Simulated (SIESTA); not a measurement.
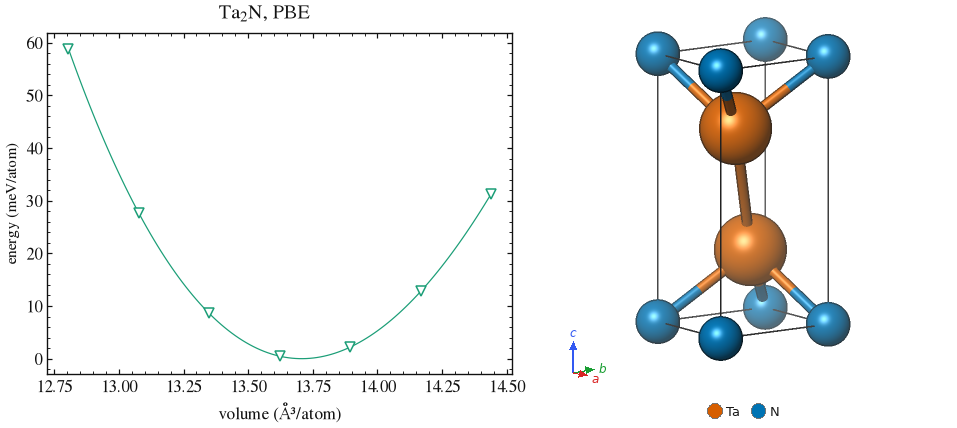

The plot gives the computed energy against volume for Ta₂N, space group P-3m1 (No. 164). The conventional cell is drawn beside the plot.

Starting cell:
```yaml
crystal:
  lattice:
    - [3.11286, 0.00000, 0.00000]
    - [-1.55643, 2.69582, 0.00000]
    - [0.00000, 0.00000, 4.86984]
  atoms:
    - { symbol: Ta, position: [0.33333, 0.66667, 0.25471] }
    - { symbol: Ta, position: [0.66667, 0.33333, 0.74529] }
    - { symbol: N, position: [0.00000, 0.00000, 0.00000] }
```

Computed with SIESTA 5.4.2: DFT in numerical atomic orbitals with pseudopotentials, no spin polarisation; energies at scaled volumes of the given cell, shape and fractions fixed, counted from the fit's minimum, third-order Birch-Murnaghan fit. Level: PBE.

k mesh 10×10×6; occupations Fermi–Dirac; smearing width 0.05 eV; potentials PseudoDojo 0.4 standard, converted to PSML, two zetas on semicore shells; program settings basis DZP, mesh cutoff 800 Ry.

This calculation gives: equilibrium volume 13.71 Å³/atom and bulk modulus 281 GPa.

Now the level changes from PBE to LDA. How do these quantities change?

The equilibrium volume falls from 13.71 to 13.03 Å³/atom (−5.0 %) and the bulk modulus rises from 281 to 317 GPa (+13 %). As usual, the local density approximation binds more tightly than this gradient-corrected functional.

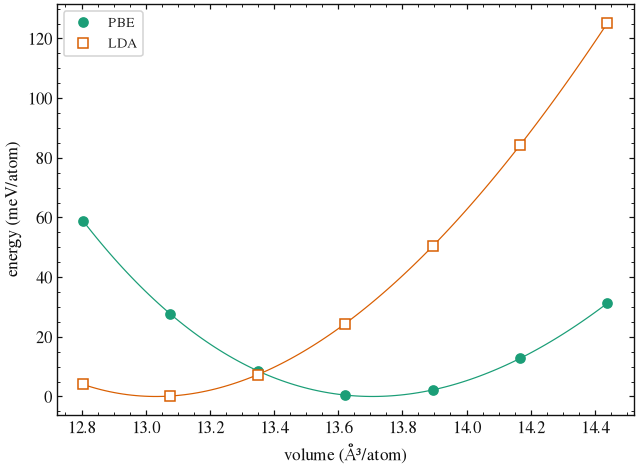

The two results together.

For both, limits of the calculation: mulliken charges mean little with such far-reaching orbitals; short basis over semicore shells; the atomic fractions, and in a volume scan the shape, are frozen while scaling, which makes layered, chain and framework solids too stiff.

V0 and the bulk modulus come from third-order Birch–Murnaghan fits.

Wall-clock times with 3 atoms in the input, where recorded: PBE single point (7 runs), 64 to 78 s each; LDA single point (6 runs), 74 to 91 s each; PBE equation of state, 8.2 min; LDA equation of state, 10 min. They ran on one thread of Arm Neoverse V2 or Intel Xeon 6975P-C (Granite Rapids). This isn't a like-for-like benchmark. The hosts were shared with other jobs.
